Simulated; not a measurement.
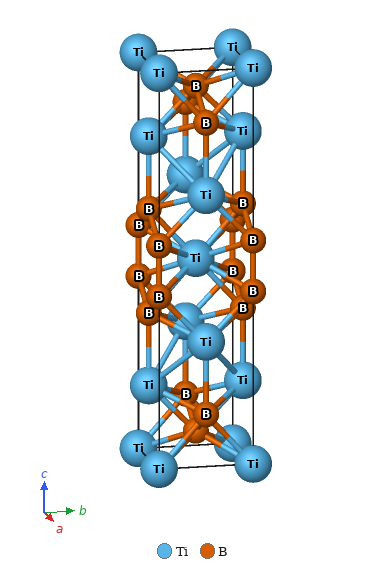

We look at a ball-and-stick model of the crystal slightly off an axis. The outline marks the conventional unit cell. Cell: a = 3.04 Å, b = 3.26 Å, c = 13.75 Å, α = 90.00°, β = 90.00°, γ = 90.00°.

The structure comes from a structure listed in the Materials Project. Earlier steps of the study, as a rule a relaxation of our own, may have changed the cell and positions, so they can lie some per cent off the listed ones. It was run through an electronic-structure code as a DFT input.

Characterise what is shown.

Answer. The formula is Ti3B4. Its lattice is body-centred orthorhombic, its space group Immm (No. 71). Atoms per cell: 14 (6 Ti, 8 B). Counting atoms within bonding range gives coordination numbers of Ti 11 to 12 (mean 11.3) and B 9. Not all metal-metal contacts are counted.

Run with DFT PBE, scalar-relativistic, plane waves, PAW and these settings: a basis cut at 420 eV, k-points about 0.18 Å⁻¹ apart, Gaussian smearing of 0.1 eV, no spin polarisation.

What is the band gap, if any?

Answer. A metal: bands cross the Fermi level.

How charged are the atoms, by the Bader scheme?

Answer. Ti +1.22 to +1.46 e; B -1.16 to -0.79 e.

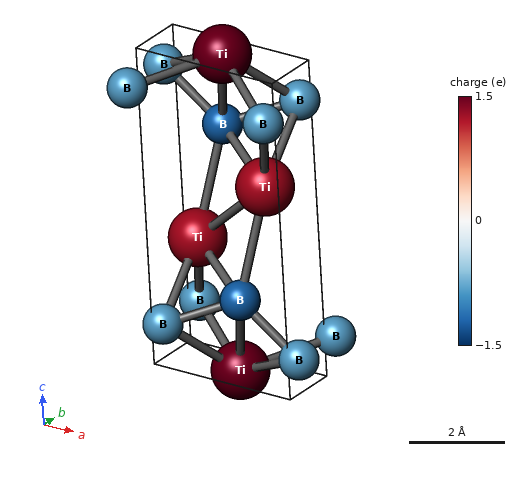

The atoms coloured by those charges. The run's cell of 7 atoms is drawn in a reduced setting, so axes and origin can differ from the first picture.

Is this an equilibrium geometry for the method given?

Answer. Yes. All forces vanish to within 0.01 eV/Å. The pressure is 0.0 GPa, close to zero.

Time and hardware: the PBE single point behind this (7 atoms in its input) took 11 min on one thread of Intel Xeon at 2.5 GHz (Skylake/Cascade Lake), with a peak memory of 2.1 GiB. The command was `dft run input.yaml --threads 1 --pin off --max-ram 2560MiB --backend cpu --events-out ev --progress --plain --runs-dir out`. The host was shared, so the time is rough. The program was a development build.
